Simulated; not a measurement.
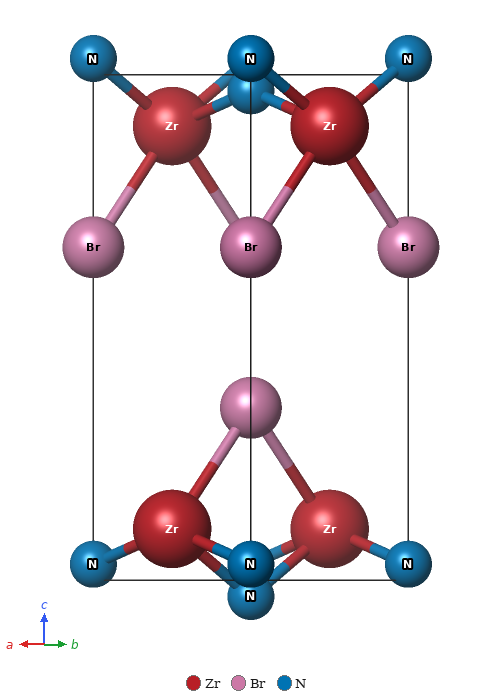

An orthographic ball-and-stick view of the structure, along [110]. The lines enclose the conventional unit cell; boundary atoms appear with their images.

The cell is given by a = 3.612 Å, b = 4.102 Å, c = 8.703 Å, α = 90.00°, β = 90.00°, γ = 90.00°.

A stick is drawn for Br–Zr up to 3.48 Å, N–Zr up to 2.70 Å (cut-off distances).

The composition is ZrBrN.

Question: What is Br bonded to?

Answer: Each Br has two Zr in a bent arrangement at about 2.8 Å.

Question: In how many dimensions do the bonds extend?

Answer: The contacts within bonding distance build ZrBrN layers parallel to (001).

The structure comes from a structure listed in the Materials Project. Relaxation method: unnamed code, DFT, r2SCAN+rVV10, plane waves, PAW.

The r2SCAN+rVV10 relaxation behind this (6 atoms in its input) took 4.1 min on 2 threads of Intel Xeon at 2.5 GHz (Skylake/Cascade Lake), with a peak memory of 0.92 GiB. The host was shared with other jobs. The program was a development build.
